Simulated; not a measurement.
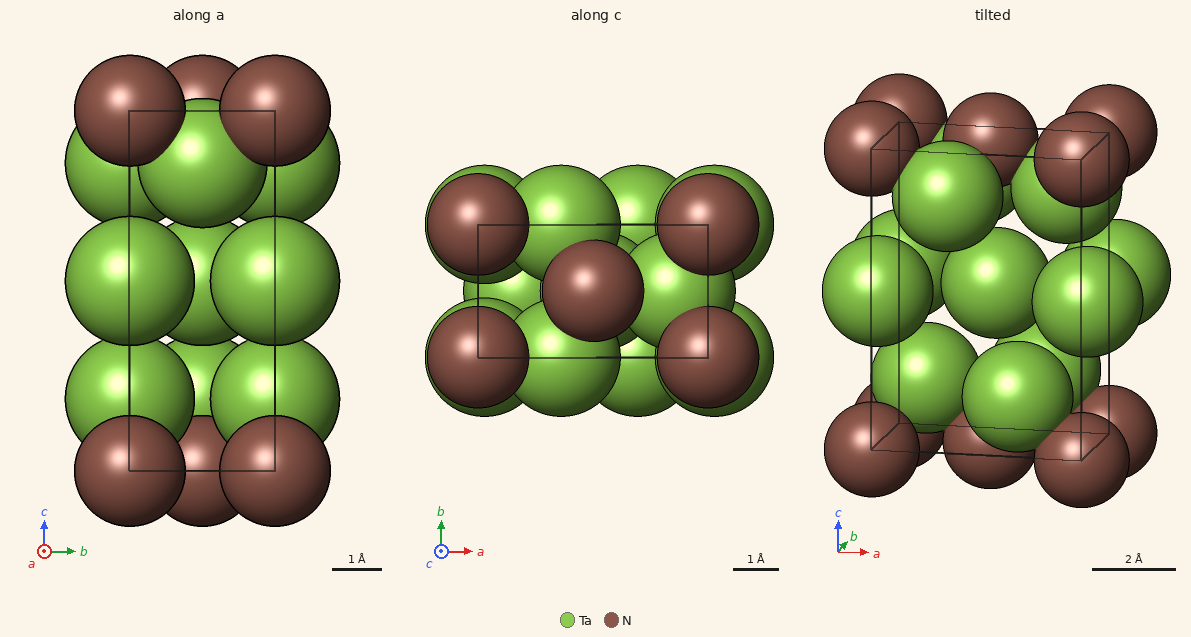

The figure gives a space-filling picture of the atoms, viewed along the a axis, along the c axis and slightly off an axis. The conventional unit cell is drawn as a box. Cell: a = 5.197 Å, b = 3.001 Å, c = 7.450 Å, α = 90.00°, β = 90.00°, γ = 90.00°.

State composition, symmetry and coordination.

- The structure is one of Ta$_{3}$N.
- It is base-centred monoclinic, space group Cm (No. 8).
- Content of the cell: 6 Ta, 2 N (Z = 2).

Starting structure: a structure listed in the Materials Project. The cell was then strained or its atoms displaced on purpose. It went into a calculation with the program.

At this level of theory the cell isn't at rest (compressed, at 4 GPa and force components up to 3.4 eV/Å), so its distances can differ from those at equilibrium, the more so the softer the solid.

Timing: the PBEsol single point behind this (4 atoms in its input) took 69 s (wall time) on one thread of Arm Neoverse V2, with a peak memory of 1 GiB. The host was shared, and the program was a development build.
